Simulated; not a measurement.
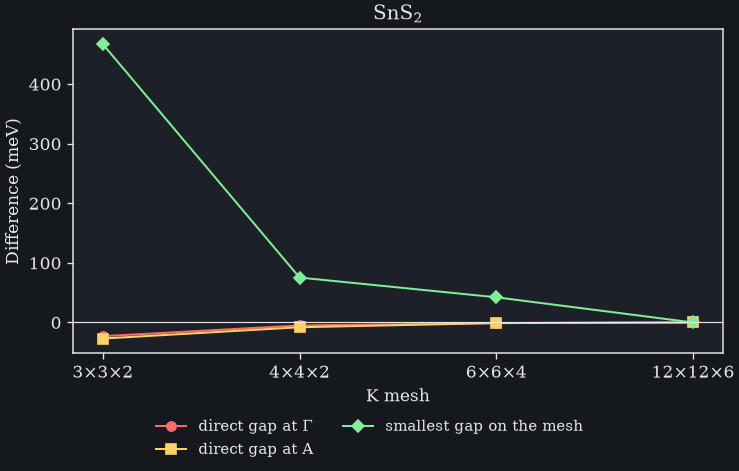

Gaps of CdI2-type SnS₂, space group P-3m1, 3 atoms in the cell (a = 3.639 Å, c = 5.868 Å (hexagonal axes)) as the k mesh is raised, all else fixed. The plot shows differences from the last run. The cell is at 4 GPa in PBE. Method: PBE, built-in PAW, no spin polarisation, no spin-orbit coupling, 420 eV cutoff, Fermi-Dirac smearing of 0.05 eV.

Question: Which k mesh is enough for 10 meV?

Answer: The direct gap at Γ starts −23 meV from the last run and stays within 10 meV of it from 4×4×2 on. The direct gap at A starts −27 meV from the last run and stays within 10 meV of it from 4×4×2 on. The smallest gap on the mesh also hangs on how near the points fall to the band edges: over the last three meshes it lies between 1.424 and 1.500 eV, so it isn't settled to 10 meV.

```csv
k mesh,direct gap at Γ (eV),direct gap at A (eV),smallest gap on the mesh (eV)
3×3×2,1.951,3.345,1.891
4×4×2,1.969,3.364,1.500
6×6×4,1.973,3.371,1.467
12×12×6,1.974,3.372,1.424
```

Spin-orbit coupling is left out, which matters for Sn. LDA, GGA and most meta-GGA functionals understate gaps.

Timing: 4 timed runs behind this needed 0.39 to 2.7 s of wall time each, on 2 threads of Arm Neoverse V2. Launch command: `dft run input.yaml --threads 2 --pin off --max-ram 5632MiB --backend cpu --events-out ev --progress --plain --runs-dir out`. The hosts were shared, and the program was a development build.
